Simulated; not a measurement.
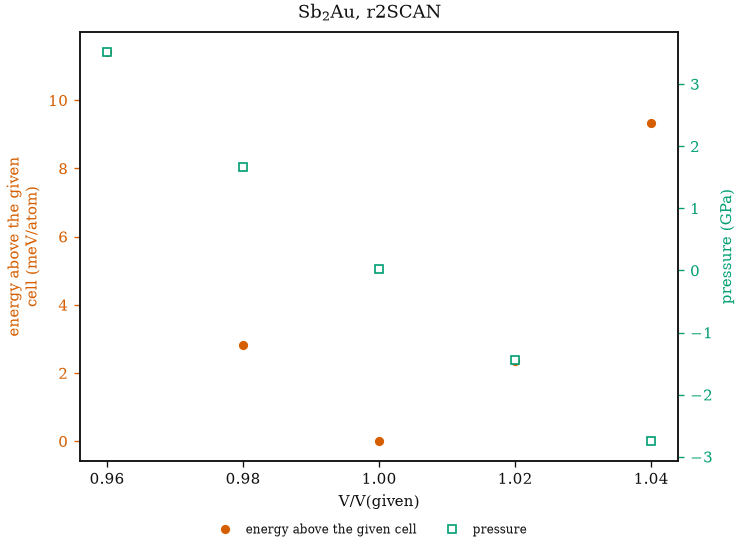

The plot gives the computed energy above the given cell and pressure against V/V(given) for Sb₂Au, space group Fm-3m (No. 225).

Cell as given: a = 4.838 Å, b = 4.838 Å, c = 4.838 Å, α = 60.00°, β = 60.00°, γ = 60.00°; 3 atoms.

Calculation: plane-wave density functional theory, PAW datasets, Gaussian smearing 0.05 eV: equation of state, the given zero-pressure cell scaled in volume with shape and atoms relaxed (as far as symmetry leaves them free). Level: r2SCAN, no spin polarisation. The state reached is without moments.

- exact exchange fraction: 0
- fraction rule: fixed
- exchange screening: 0 1/Å
- wave cutoff: 500 eV
- k mesh: 6×6×6

V(given) is 26.69 Å³/atom.

Tabulate the plotted points.

| V/V(given) | energy above the given cell (meV/atom) | pressure (GPa) |
| --- | --- | --- |
| 0.96 | 11.42 | 3.52 |
| 0.98 | 2.82 | 1.67 |
| 1.00 | 0.00 | 0.02 |
| 1.02 | 2.34 | −1.44 |
| 1.04 | 9.34 | −2.75 |

Caveats: no spin-orbit coupling, which matters for these elements.

Time and hardware: 5 of the runs behind this (r2SCAN single point; inputs of 3 atoms) needed 1.9 to 2 s of wall time each (median 1.9 s), on 4 threads of Arm Neoverse V1. The hosts were shared, so the times are rough. The program was a development build.
